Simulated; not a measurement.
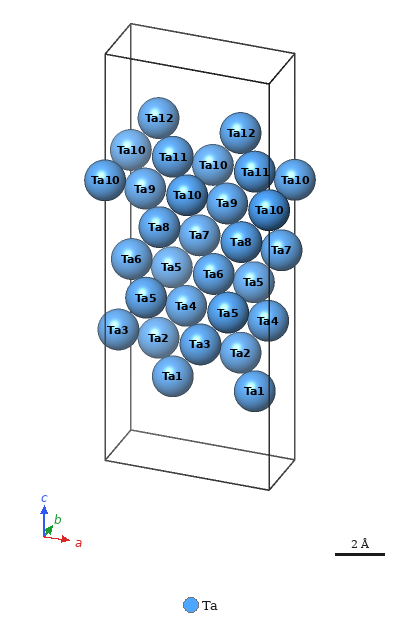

**Figure 1.** The structure as given in the input (spheres-only view of the 2 × 1 repeat of the cell, with the vacuum cut short, seen slightly off an axis; atoms are numbered from 1 in the order of the input). An atom can appear more than once, as a periodic image.

**Geometry relaxation of Ta (part 1 of 3)**

Ta (slab, 12 atoms in the cell), computed with DFT PBEsol, scalar-relativistic, plane waves, PAW, no spin polarisation.

The structure derives from an entry of the Crystallography Open Database. It belongs to a series of runs on one base structure; here: (2 1 0) slab, atoms relaxed. Figures and captions count atoms from 1; the log counts them from 0 in places.

What the program printed:
```
Warning: crystal.symmetry: narrowed to the stabiliser of the k-point mesh — unitary ops 2 → 1; excluded 1 operation that carries a point of the 9×8×1 mesh (shift [0, 0, 0]) off the mesh (the run samples exactly the mesh kpoints.mp_grid names, as under crystal.symmetry.detect: false, and its converged state has the mesh's symmetry, not the crystal's; ε∞, the Born charges and the force constants of a linear response (`dielectric:` by the response, `phonons.method: dfpt`) are averaged over those of the crystal's operations that the state keeps within a tolerance, where `mesh_tensors`, `unaveraged_element` or `gamma_mean_max_change_ev_ang2` stands beside them; a row that `dielectric.field_direction` solves alone is averaged likewise, with nothing beside; a Γ-centred mesh of equal divisions is mapped onto itself by every operation and keeps the whole group, as does a half-shifted one under kpoints.further_shifts: images)
Engine: dft, x86_64-unknown-linux-gnu
Pseudopotentials: kind: paw
Pseudopotential: Ta, paw, valence charge 13, recommended cutoff 420 eV (normal), Ta.paw
Functional definition: PBEsol
  exchange = pbesol_x
  correlation = pbesol_c
Crystal: 12 atoms, lattice volume = 492.613 Å³
Basis set: ecut = 420 eV, 9577 PW (Γ), exchange–correlation on 60×72×360 points (8 copies of the dense FFT grid, shifted against one another)
Bands: 94, of which v1, the nominal top of the filled ones, is band 78 counted from 1 (77 counted from 0)
Symmetry: 1 space group operations
k-points: 37 of 72 (time reversal used)
Non-local potential: Ta, projectors of the file, l = 0: 3, l = 1: 2, l = 2: 2, l = 3: 1
PAW form: soft (Blöchl's): semilocal exchange-correlation on the pseudo side does not see the compensation charge
PAW frozen core: Ta, regenerated for the run's functional, and the local potential with it (the file was generated under x = pbe(κ = 0.804, μ = 0.2195149727645171), c = pbe(β = 0.06672455060314922))
PAW one-centre angular grid: Ta, 590 points (default); XC on 64 Gauss nodes
Initial density: superposition of atomic densities (neutral atoms: chi_scale 0, normalization atom), corrected by the library's trained network
Initial wavefunctions: pseudopotential atomic-orbital guess
Functional: x = pbesol(κ = 0.804, μ = 0.12345679012345678), c = pbesol(β = 0.046)
SCF iter   1: F=—  HF=-117667.487606 eV  |F-HF|=—  |Δ(HF+E_count)|=         —  Δρ=4.38e-3  dr2=9.56e-1  ethr=1.77e-3  p=0.000 e·Å  D=1.67e-13 V/Å  ΔV_dip=-0.00 eV  dr2_dipole=2.25e-8  V_vac-E_F(+/−)=3.99/3.99 eV  ⟨swp⟩=9.2  Hψ=16693  notcnv=0
efield: sawtooth ramp at fractional position 0.9800 (placed from the atoms, in the widest stretch of the axis that holds none; the zero of the levels goes with the place), width 0.0400; the density the first Hamiltonian is built on has a dipole p = 0.000 e·Å; the dipole correction subtracts the counter field D = 1.67e-13 V/Å, which shifts the + side's vacuum level by -0.00 eV against the − side's; the planar-averaged density in the ramp window peaks in size at 6.4e-5 e/Å³
preconditioner: auto → LDOS  [metal: Δε(μ)=0.007 eV  Ē_g=3.352 eV  σ=0.100 eV  W_gap=0.04  n_scr=100 (ndim 8)  ℏωp=13.0 eV  f_vac=0.466  D(μ)=14.83/eV (n_scr^D=100)  β→1.0]
SCF iter   2: F=—  HF=-117667.451448 eV  |F-HF|=—  |Δ(HF+E_count)|=   3.62e-2  Δρ=1.80e-3  dr2=7.06e-2  ethr=6.13e-4  p=0.000 e·Å  D=3.76e-5 V/Å  ΔV_dip=-0.00 eV  dr2_dipole=1.47e-6  V_vac-E_F(+/−)=3.67/3.67 eV  ⟨swp⟩=2.1  Hψ=4531  notcnv=0  defer=136
SCF iter   3: F=—  HF=-117667.448068 eV  |F-HF|=—  |Δ(HF+E_count)|=   3.38e-3  Δρ=4.65e-4  dr2=8.74e-3  ethr=4.52e-5  p=0.000 e·Å  D=2.63e-5 V/Å  ΔV_dip=-0.00 eV  dr2_dipole=1.61e-6  V_vac-E_F(+/−)=3.69/3.69 eV  ⟨swp⟩=2.0  Hψ=4530  notcnv=0  defer=136
SCF iter   4: F=—  HF=-117667.447955 eV  |F-HF|=—  |Δ(HF+E_count)|=   1.13e-4  Δρ=1.57e-4  dr2=3.70e-4  ethr=5.60e-6  p=0.000 e·Å  D=1.24e-5 V/Å  ΔV_dip=-0.00 eV  dr2_dipole=3.32e-11  V_vac-E_F(+/−)=3.65/3.65 eV  ⟨swp⟩=2.0  Hψ=4490  notcnv=0  defer=82
SCF iter   5: F=—  HF=-117667.447947 eV  |F-HF|=—  |Δ(HF+E_count)|=   7.43e-6  Δρ=6.17e-5  dr2=6.67e-5  ethr=2.37e-7  p=0.000 e·Å  D=4.97e-6 V/Å  ΔV_dip=-0.00 eV  dr2_dipole=2.57e-9  V_vac-E_F(+/−)=3.63/3.63 eV  ⟨swp⟩=2.5  Hψ=4728  notcnv=0  defer=74
iter 6 did not close the SCF: its close was put off until two iterations running show no level that it waits for move by more than its bar (scf_convergence_deferred on its scf_iter line)
SCF iter   6: F=-117667.447943 eV  HF=-117667.447948 eV  |F-HF|=4.62e-6  |Δ(HF+E_count)|=   6.62e-7  Δρ=1.96e-5  dr2=9.02e-6  ethr=6.41e-9  p=0.000 e·Å  D=2.98e-6 V/Å  ΔV_dip=-0.00 eV  dr2_dipole=1.63e-11  V_vac-E_F(+/−)=3.62/3.62 eV  ⟨swp⟩=22.2  Hψ=37445  notcnv=0
SCF iter   7: F=-117667.447948 eV  HF=-117667.447948 eV  |F-HF|=1.17e-7  |Δ(HF+E_count)|=   2.51e-7  Δρ=8.07e-6  dr2=6.91e-7  ethr=5.78e-9  p=0.000 e·Å  D=4.36e-7 V/Å  ΔV_dip=-0.00 eV  dr2_dipole=3.74e-12  V_vac-E_F(+/−)=3.61/3.61 eV  ⟨swp⟩=13.1  Hψ=32155  notcnv=0
SCF 1 converged in 7 iterations: F = -117667.447948 eV  dr2 = 6.91e-7
  greatest PAW one-centre occupation: 1.000 electrons in one spin orbital (limit 2), on the Ta atom at site 4 (counted from 0), in its partial waves of l = 0
relax step   1: F+E_penalty+E_count = -117667.44794799 eV  Δ(F+E_penalty+E_count) = +0.000e0 eV  max|allowed force component| = 2.461e0 eV/Å  Δτ_max = 0.0000 Å  (7 SCF iters, dr2 threshold 1.00e-5 eV, accepted)
Initial density: handed on by an earlier stage of this run
Initial wavefunctions: those handed on with the density
iter 1 solved again at ethr=2.48e-3 eV; its pass at ethr=3.10e-3 eV (dr2=3.86e0 eV) is discarded
SCF iter   1: F=—  HF=-117668.532107 eV  |F-HF|=—  |Δ(HF+E_count)|=         —  Δρ=1.20e-2  dr2=4.33e0  ethr=2.48e-3  p=0.000 e·Å  D=4.36e-7 V/Å  ΔV_dip=-0.00 eV  dr2_dipole=6.74e-11  V_vac-E_F(+/−)=3.70/3.70 eV  ⟨swp⟩=1.0  Hψ=12056  notcnv=0  defer=172
efield: sawtooth ramp at fractional position 0.9800 (handed on by an earlier solve), width 0.0400; the density the first Hamiltonian is built on has a dipole p = 0.000 e·Å; the dipole correction subtracts the counter field D = 4.36e-7 V/Å, which shifts the + side's vacuum level by -0.00 eV against the − side's; the planar-averaged density in the ramp window peaks in size at 3.6e-6 e/Å³
preconditioner: auto → LDOS  [metal: Δε(μ)=0.001 eV  Ē_g=3.458 eV  σ=0.100 eV  W_gap=0.00  n_scr=100 (ndim 8)  ℏωp=13.0 eV  f_vac=0.481  D(μ)=17.19/eV (n_scr^D=114)  β→1.0]
SCF iter   2: F=—  HF=-117668.346966 eV  |F-HF|=—  |Δ(HF+E_count)|=   1.85e-1  Δρ=5.21e-3  dr2=3.69e-1  ethr=2.48e-3  p=0.000 e·Å  D=2.02e-5 V/Å  ΔV_dip=-0.00 eV  dr2_dipole=6.67e-5  V_vac-E_F(+/−)=3.70/3.70 eV  ⟨swp⟩=2.7  Hψ=4731  notcnv=0  defer=172
SCF iter   3: F=—  HF=-117668.299916 eV  |F-HF|=—  |Δ(HF+E_count)|=   4.71e-2  Δρ=2.17e-3  dr2=8.55e-2  ethr=2.37e-4  p=-0.000 e·Å  D=-2.43e-5 V/Å  ΔV_dip=0.00 eV  dr2_dipole=6.62e-6  V_vac-E_F(+/−)=3.81/3.81 eV  ⟨swp⟩=2.9  Hψ=6591  notcnv=0  defer=190
SCF iter   4: F=—  HF=-117668.287520 eV  |F-HF|=—  |Δ(HF+E_count)|=   1.24e-2  Δρ=6.77e-4  dr2=1.43e-2  ethr=5.48e-5  p=-0.000 e·Å  D=-3.45e-6 V/Å  ΔV_dip=0.00 eV  dr2_dipole=4.23e-9  V_vac-E_F(+/−)=3.83/3.83 eV  ⟨swp⟩=2.0  Hψ=4736  notcnv=0  defer=207
SCF iter   5: F=—  HF=-117668.287034 eV  |F-HF|=—  |Δ(HF+E_count)|=   4.85e-4  Δρ=1.54e-4  dr2=3.28e-4  ethr=9.16e-6  p=-0.000 e·Å  D=-1.03e-5 V/Å  ΔV_dip=0.00 eV  dr2_dipole=2.74e-8  V_vac-E_F(+/−)=3.85/3.85 eV  ⟨swp⟩=2.0  Hψ=3659  notcnv=0  defer=207
SCF iter   6: F=-117668.287049 eV  HF=-117668.287069 eV  |F-HF|=1.95e-5  |Δ(HF+E_count)|=   3.49e-5  Δρ=4.54e-5  dr2=4.32e-5  ethr=6.41e-8  p=-0.000 e·Å  D=-6.84e-7 V/Å  ΔV_dip=0.00 eV  dr2_dipole=9.83e-10  V_vac-E_F(+/−)=3.86/3.86 eV  ⟨swp⟩=24.3  Hψ=41959  notcnv=0
SCF 2 converged in 6 iterations: F = -117668.287049 eV  dr2 = 4.32e-5
  greatest PAW one-centre occupation: 1.000 electrons in one spin orbital (limit 2), on the Ta atom at site 11 (counted from 0), in its partial waves of l = 0
relax step   2: F+E_penalty+E_count = -117668.28704948 eV  Δ(F+E_penalty+E_count) = -8.391e-1 eV  max|allowed force component| = 5.228e-1 eV/Å  Δτ_max = 0.1999 Å  (6 SCF iters, dr2 threshold 1.00e-4 eV, accepted)
[... from here on the SCF iterations and repeated set-up lines of each step are left out, up to the last step ...]
SCF 3 converged in 7 iterations: F = -117668.433902 eV  dr2 = 2.81e-6
relax step   3: F+E_penalty+E_count = -117668.43390243 eV  Δ(F+E_penalty+E_count) = -1.469e-1 eV  max|allowed force component| = 2.000e-1 eV/Å  Δτ_max = 0.1188 Å  (7 SCF iters, dr2 threshold 1.71e-5 eV, accepted)
SCF 4 converged in 7 iterations: F = -117668.507846 eV  dr2 = 2.23e-6
relax step   4: F+E_penalty+E_count = -117668.50784579 eV  Δ(F+E_penalty+E_count) = -7.394e-2 eV  max|allowed force component| = 2.524e-1 eV/Å  Δτ_max = 0.1106 Å  (7 SCF iters, dr2 threshold 2.50e-6 eV, accepted)
SCF 5 converged in 8 iterations: F = -117668.585232 eV  dr2 = 7.62e-8
relax step   5: F+E_penalty+E_count = -117668.58523223 eV  Δ(F+E_penalty+E_count) = -7.739e-2 eV  max|allowed force component| = 1.962e-1 eV/Å  Δτ_max = 0.1651 Å  (8 SCF iters, dr2 threshold 9.33e-6 eV, accepted)
SCF 6 converged in 6 iterations: F = -117668.718889 eV  dr2 = 1.75e-5
relax step   6: F+E_penalty+E_count = -117668.71888940 eV  Δ(F+E_penalty+E_count) = -1.337e-1 eV  max|allowed force component| = 2.078e-1 eV/Å  Δτ_max = 0.1576 Å  (6 SCF iters, dr2 threshold 2.33e-5 eV, accepted)
SCF 7 converged in 6 iterations: F = -117668.857521 eV  dr2 = 1.14e-5
relax step   7: F+E_penalty+E_count = -117668.85752119 eV  Δ(F+E_penalty+E_count) = -1.386e-1 eV  max|allowed force component| = 2.061e-1 eV/Å  Δτ_max = 0.1692 Å  (6 SCF iters, dr2 threshold 2.61e-5 eV, accepted)
SCF 8 converged in 6 iterations: F = -117668.933571 eV  dr2 = 1.85e-5
relax step   8: F+E_penalty+E_count = -117668.93357106 eV  Δ(F+E_penalty+E_count) = -7.605e-2 eV  max|allowed force component| = 2.351e-1 eV/Å  Δτ_max = 0.1945 Å  (6 SCF iters, dr2 threshold 4.18e-5 eV, accepted)
SCF 9 converged in 6 iterations: F = -117668.949071 eV  dr2 = 2.50e-5
relax step   9: F+E_penalty+E_count = -117668.94907106 eV  Δ(F+E_penalty+E_count) = -1.550e-2 eV  max|allowed force component| = 2.238e-1 eV/Å  Δτ_max = 0.1779 Å  (6 SCF iters, dr2 threshold 5.44e-5 eV, accepted)
SCF 10 converged in 5 iterations: F = -117668.970627 eV  dr2 = 4.33e-5
relax step  10: F+E_penalty+E_count = -117668.97062690 eV  Δ(F+E_penalty+E_count) = -2.156e-2 eV  max|allowed force component| = 5.995e-2 eV/Å  Δτ_max = 0.0697 Å  (5 SCF iters, dr2 threshold 4.54e-5 eV, accepted)
SCF 11 converged in 6 iterations: F = -117668.972050 eV  dr2 = 9.41e-8
relax step  11: F+E_penalty+E_count = -117668.97205008 eV  Δ(F+E_penalty+E_count) = -1.423e-3 eV  max|allowed force component| = 2.307e-2 eV/Å  Δτ_max = 0.0171 Å  (6 SCF iters, accepted)
SCF 12 converged in 6 iterations: F = -117668.972065 eV  dr2 = 7.56e-8
relax step  12: F+E_penalty+E_count = -117668.97206523 eV  Δ(F+E_penalty+E_count) = -1.515e-5 eV  max|allowed force component| = 2.003e-2 eV/Å  Δτ_max = 0.0107 Å  (6 SCF iters, accepted)
SCF iter   1: F=—  HF=-117668.971878 eV  |F-HF|=—  |Δ(HF+E_count)|=         —  Δρ=2.33e-4  dr2=6.88e-4  ethr=7.22e-6  p=0.000 e·Å  D=9.41e-6 V/Å  ΔV_dip=-0.00 eV  dr2_dipole=3.21e-7  V_vac-E_F(+/−)=3.91/3.91 eV  ⟨swp⟩=2.0  Hψ=4883  notcnv=0
efield: sawtooth ramp at fractional position 0.9800 (handed on by an earlier solve), width 0.0400; the density the first Hamiltonian is built on has a dipole p = 0.000 e·Å; the dipole correction subtracts the counter field D = 9.41e-6 V/Å, which shifts the + side's vacuum level by -0.00 eV against the − side's; the planar-averaged density in the ramp window peaks in size at 1.5e-6 e/Å³
preconditioner: auto → LDOS  [metal: Δε(μ)=0.016 eV  Ē_g=3.746 eV  σ=0.100 eV  W_gap=0.09  n_scr=100 (ndim 8)  ℏωp=13.0 eV  f_vac=0.506  D(μ)=12.35/eV (n_scr^D=86)  β→1.0]
SCF iter   2: F=—  HF=-117668.971832 eV  |F-HF|=—  |Δ(HF+E_count)|=   4.53e-5  Δρ=1.40e-4  dr2=3.98e-4  ethr=4.41e-7  p=0.000 e·Å  D=1.90e-8 V/Å  ΔV_dip=-0.00 eV  dr2_dipole=1.74e-7  V_vac-E_F(+/−)=3.92/3.92 eV  ⟨swp⟩=2.0  Hψ=5154  notcnv=0
SCF iter   3: F=—  HF=-117668.971800 eV  |F-HF|=—  |Δ(HF+E_count)|=   3.28e-5  Δρ=3.17e-5  dr2=1.93e-5  ethr=2.55e-7  p=0.000 e·Å  D=2.43e-6 V/Å  ΔV_dip=-0.00 eV  dr2_dipole=3.68e-8  V_vac-E_F(+/−)=3.92/3.92 eV  ⟨swp⟩=2.0  Hψ=4347  notcnv=0
SCF iter   4: F=—  HF=-117668.972197 eV  |F-HF|=—  |Δ(HF+E_count)|=   3.97e-4  Δρ=7.59e-6  dr2=6.48e-7  ethr=1.24e-8  p=-0.000 e·Å  D=-2.67e-7 V/Å  ΔV_dip=0.00 eV  dr2_dipole=1.21e-9  V_vac-E_F(+/−)=3.92/3.92 eV  ⟨swp⟩=3.1  Hψ=6219  notcnv=0
SCF iter   5: F=-117668.972197 eV  HF=-117668.972197 eV  |F-HF|=3.24e-8  |Δ(HF+E_count)|=   2.22e-7  Δρ=2.49e-6  dr2=7.08e-8  ethr=6.41e-11  p=-0.000 e·Å  D=-8.04e-7 V/Å  ΔV_dip=0.00 eV  dr2_dipole=7.40e-10  V_vac-E_F(+/−)=3.92/3.92 eV  ⟨swp⟩=18.2  Hψ=31929  notcnv=0
SCF 13 converged in 5 iterations: F = -117668.972197 eV  dr2 = 7.08e-8
relax step  13: F+E_penalty+E_count = -117668.97219733 eV  Δ(F+E_penalty+E_count) = -1.321e-4 eV  max|allowed force component| = 2.157e-3 eV/Å  Δτ_max = 0.0041 Å  (5 SCF iters, accepted)
```

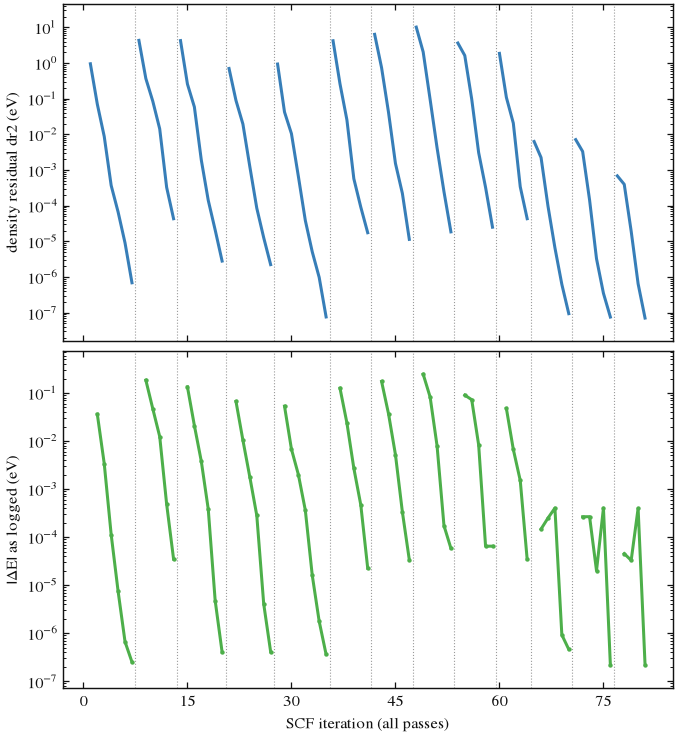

**Figure 2.** Convergence of the self-consistent field: density residual dr2 and size of the energy change against the SCF iteration. The dotted lines part the SCF passes of the relaxation: geometry steps, rejected trials and re-solves on a re-selected basis. The 13 passes take 5 to 8 iterations each, 81 in all.

The PBEsol relaxation behind this (12 atoms in its input) needed 19 min (wall time) on 2 threads of Intel Xeon Platinum 8488C (Sapphire Rapids), with a peak memory of 1.7 GiB. The command was `dft run input.yaml --threads 2 --pin off --max-ram 5120MiB --backend cpu --events-out ev --progress --plain --runs-dir out`. The host was shared with other jobs. The program was a development build.
